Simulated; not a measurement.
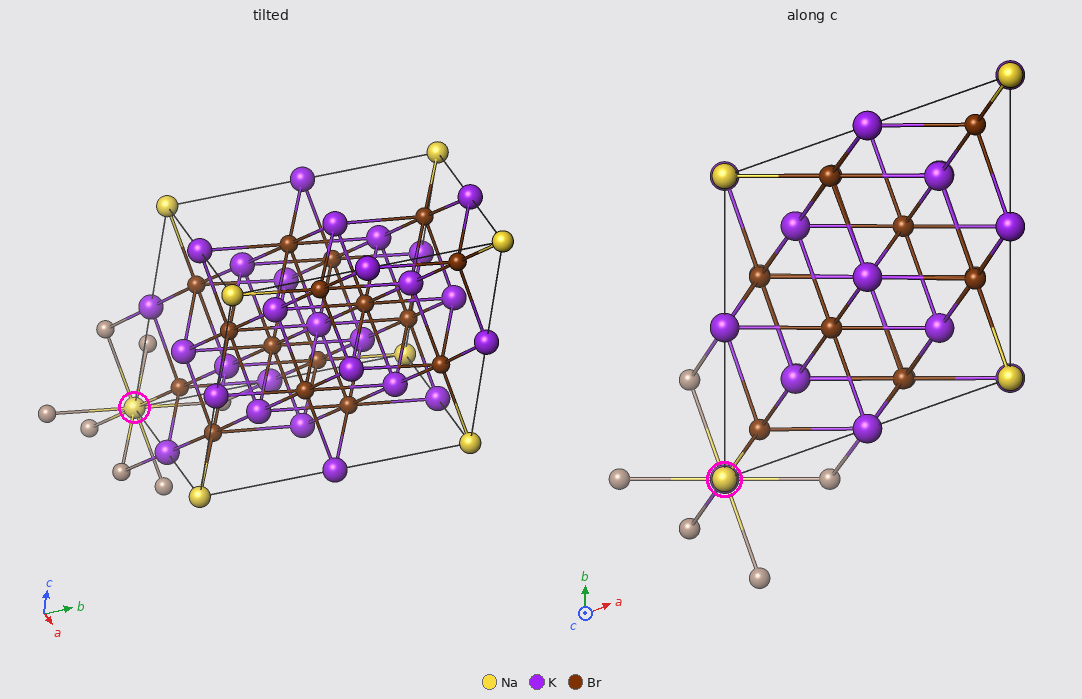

An orthographic ball-and-stick view of the structure, slightly off an axis and along the c axis. The simulation cell is drawn as a box. The neighbours of the ringed atom that lie outside the box are added in fainter colours.

Unit-cell dimensions: a = 11.44 Å, b = 11.44 Å, c = 11.44 Å, α = 60.00°, β = 60.00°, γ = 60.00°.

The composition is K$_{15}$NaBr$_{16}$.

What lattice type does the structure have?

Answer. Face-centred cubic.

One atom is circled. What is it, and what surrounds it?

Answer. It is the only sodium atom in the cell, bonded to eight Br in a cubic arrangement at about 3.4 Å.

What are the neighbours of K?

Answer. Each K has eight Br in a cubic arrangement at about 3.5 to 3.6 Å.

Describe the bonded network.

Answer. The bonds build a three-dimensional framework.

The cell started as a structure listed in the Materials Project, repeated into a supercell with a point defect put in. The atoms were relaxed in a fixed cell with the program, DFT, PBE, plane-wave PAW, scalar-relativistic.

Run time: the run behind this (32 atoms in its input) took 82 s of wall time on one thread of Arm Neoverse V2. The command was `dft run input.yaml --threads 1 --pin off --max-ram 3072MiB --backend cpu --events-out ev --progress --plain --runs-dir out`. The host was shared with other jobs. The program was a development build.
